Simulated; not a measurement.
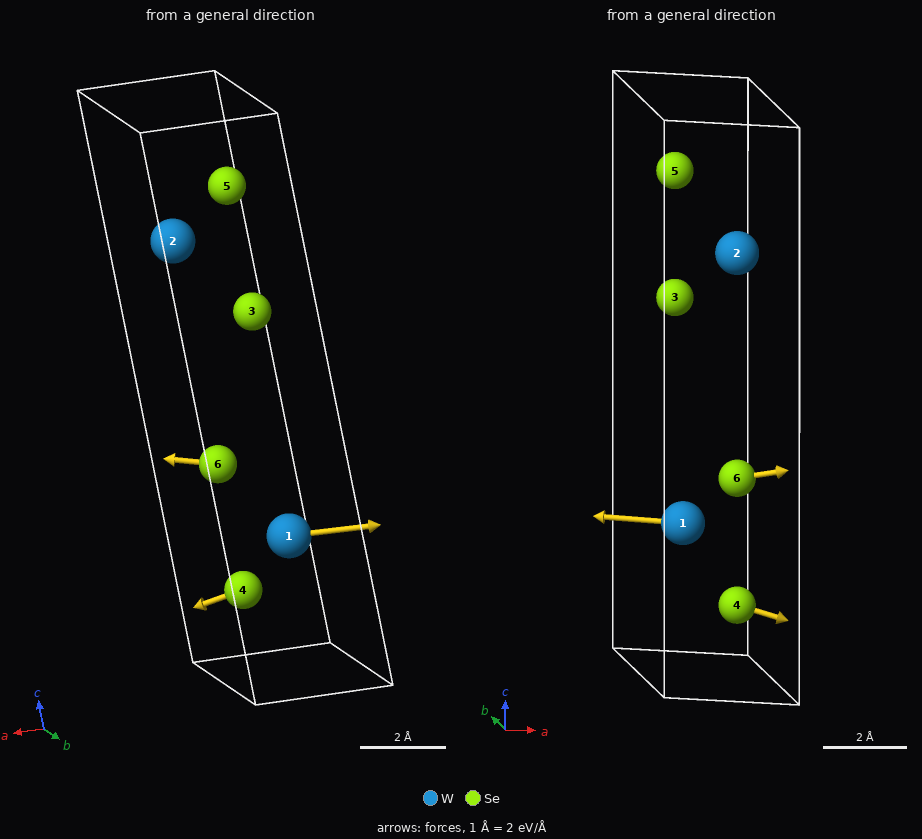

Shown here is a spheres-only view of the crystal, taken from two general directions. Thin lines show the simulation cell, with boundary atoms drawn in all their periodic places. The arrows are the computed forces on the atoms.

System: WSe2. The numbers come from an electronic-structure code, DFT PBE, scalar-relativistic, plane waves, PAW, using wavefunction cutoff 420 eV, k-points on a 10×10×2 grid, Gaussian smearing of 0.05 eV, collinear spins.

Question: Is this an equilibrium geometry?

Answer: No. The atoms still feel forces of up to about 3.5 eV/Å, far above a usual threshold of 0.01 to 0.03 eV/Å.

Question: Which atom is pushed hardest?

Answer: W1, about 3.5 eV/Å.

It goes back to a structure as deposited in the Crystallography Open Database. The cell was then strained or its atoms displaced on purpose. It went into a calculation with the program.

The PBE single point behind this (6 atoms in its input) took 45 s of wall time on 4 threads of Arm Neoverse V2, with a peak memory of 1.3 GiB. The host was shared with other jobs. The program was a development build.
